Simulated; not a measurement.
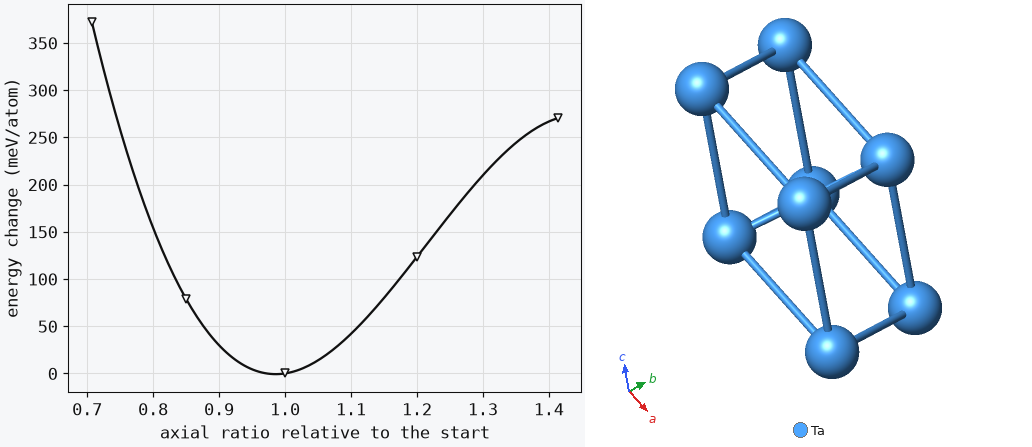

Caption: Energy change against relative axial ratio for Ta, space group Im-3m (No. 229). The cell is drawn beside the plot.

The energy change is 373 meV/atom at relative axial ratio 0.707 and 270 meV/atom at 1.414; the lowest computed point is at relative axial ratio 1.000 (0 meV/atom), and no other minimum shows among the points.

Method: deformation of a crystal at fixed volume, lengths along the axis scaled against those across it, fractional coordinates fixed, by plane-wave density functional theory with PAW datasets, free energies less that of the undisturbed cell; scalar-relativistic. Level: LDA, no spin polarisation.

| setting | value |
| --- | --- |
| wave cutoff | 420 eV |
| k mesh | 22×22×22 |
| occupations | Gaussian |
| smearing width | 0.2 eV |
| k shift | (0, 0, 0) (mesh steps) |
| start | as given |
| path | tetragonal |
| axis direction | (0, 0, 1) (Cartesian unit vector) |

The given structure:
```xyz
1
Lattice="-1.6513 1.6513 1.6513 1.6513 -1.6513 1.6513 1.6513 1.6513 -1.6513" Properties=species:S:1:pos:R:3 pbc="T T T"
Ta    0.0000    0.0000    0.0000
```

Keep in mind: reference crystal is not relaxed.

Cost: 5 of the runs behind this (LDA single point) needed 5.4 to 17 s of wall time each (median 15 s), on one thread of Arm Neoverse N1. Launch command: `dft run input.yaml --threads 1 --pin off --max-ram 1536MiB --backend cpu --events-out ev --progress --plain --runs-dir out`. The hosts were shared, so the times are rough. The program was a development build.
